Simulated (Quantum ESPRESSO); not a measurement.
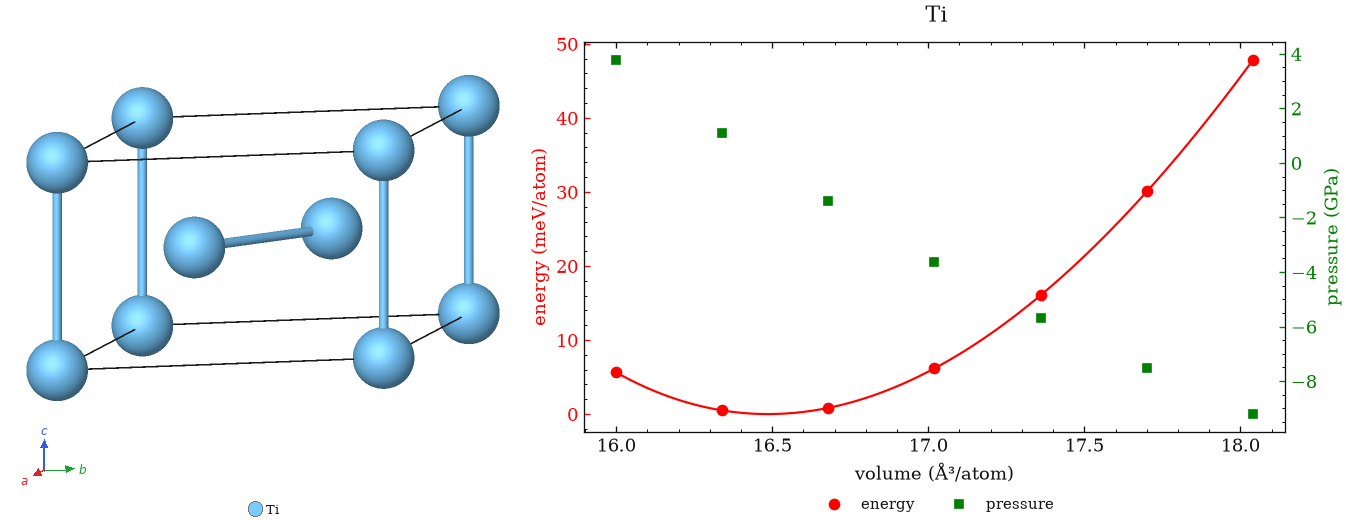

How it was computed, with Quantum ESPRESSO 7.5: plane-wave DFT, no spin polarisation; energies at scaled volumes of the given cell, shape and fractions fixed, counted from the fit's minimum, third-order Birch-Murnaghan fit. Level: PBEsol.

- k mesh: 7×7×9
- occupations: Fermi–Dirac
- smearing width: 0.05 eV
- potentials: PseudoDojo 0.4.1 SR PBEsol standard
- wave cutoff: 1143 eV
- density cutoff: 4572 eV

Structure:
```cif
data_structure
_symmetry_space_group_name_H-M 'P 1'
_symmetry_Int_Tables_number 1
_cell_length_a 4.5674
_cell_length_b 4.5674
_cell_length_c 2.8262
_cell_angle_alpha 90.000
_cell_angle_beta 90.000
_cell_angle_gamma 120.000
_cell_volume 51.06
loop_
_atom_site_label
_atom_site_type_symbol
_atom_site_fract_x
_atom_site_fract_y
_atom_site_fract_z
_atom_site_occupancy
Ti1 Ti 0.66667 0.33333 0.50000 1
Ti2 Ti 0.33333 0.66667 0.50000 1
Ti3 Ti 0.00000 0.00000 0.00000 1
```

**Figure.** Energy and pressure against volume for Ti, space group P6/mmm (No. 191). The conventional cell is drawn beside the plot.

A third-order Birch–Murnaghan fit gives V0 = 16.49 Å³/atom, B0 = 120 GPa and B′ = 3.6. The energy is 5.65 meV/atom at volume 16.00 Å³/atom and 47.83 meV/atom at 18.04 Å³/atom; the lowest computed point is at volume 16.34 Å³/atom (0.50 meV/atom). The pressure falls from 3.78 GPa at volume 16.00 Å³/atom to −9.21 GPa at 18.04 Å³/atom, and changes sign near 16.49 Å³/atom.

Caveats: the atomic fractions, and in a volume scan the shape, are frozen while scaling, which makes layered, chain and framework solids too stiff.

Run time: the PBEsol equation of state behind this (3 atoms in its input) took 12 min (wall time) on one thread of Arm Neoverse V1. The command was `OMP_NUM_THREADS=1 pw.x -in pw.in > pw.out`. The host was shared, so the time is rough.
